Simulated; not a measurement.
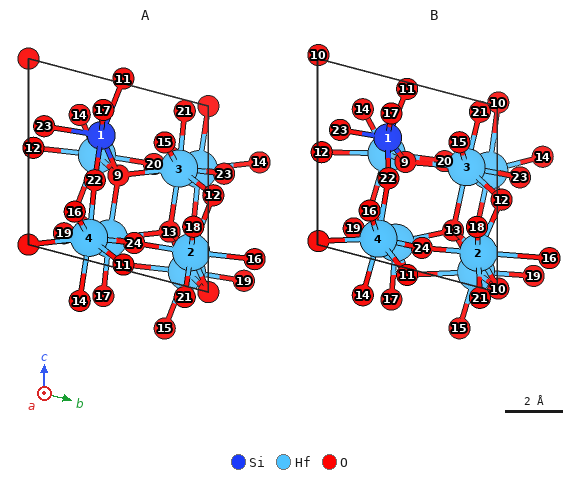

Two geometries of a defect cell of composition Hf₇SiO₁₆, drawn at one scale. One is the start of a relaxation, the other its converged end. Style: ball-and-stick. Shown: the cell of the calculation (origin shifted), along the a axis.

Level of theory: DFT PBE, scalar-relativistic, plane waves, PAW. Settings: plane-wave cutoff 420 eV; k-point mesh 2 × 2 × 2; occupations gaussian; smearing width 0.02 eV; mesh shifted by (0.5, 0.5, 0.5); no spin polarisation; atoms relaxed in a fixed cell; force threshold 0.03 eV/Å; at most 40 steps.

**Which geometry has the lower energy?**

Structure B is the relaxed one. The atom that moves furthest is an O atom (0.54 Å roughly along [1 0 1]). Largest moves by element: O 0.54 Å, Si 0.26 Å, Hf 0.18 Å. The cell stays as it was. Near-neighbour distances that change, for instance: O–Si 2.267 → 2.939 Å, Hf–O 2.271 → 2.930 Å, Hf–O 2.071 → 2.460 Å, O–Si 2.150 → 1.811 Å. Among the angles between lasting bonds that change: O–Si–O 115.4° → 94.4°, Si–O–Hf 108.4° → 127.9°, Si–O–Hf 109.8° → 126.7°. The energy falls by 2.456 eV per cell of the calculation in 7 geometry steps. Largest force component: 1.9 eV/Å at the start, 0.011 eV/Å at the end. Cost: 21 s on 8 threads of Intel(R) Xeon(R) 6975P-C (Granite Rapids), with other jobs on the host, peak memory 1.3 GiB.

Limits of the set-up: the periodic images lie only 6.8 Å apart, so the values are limited by the cell's size.
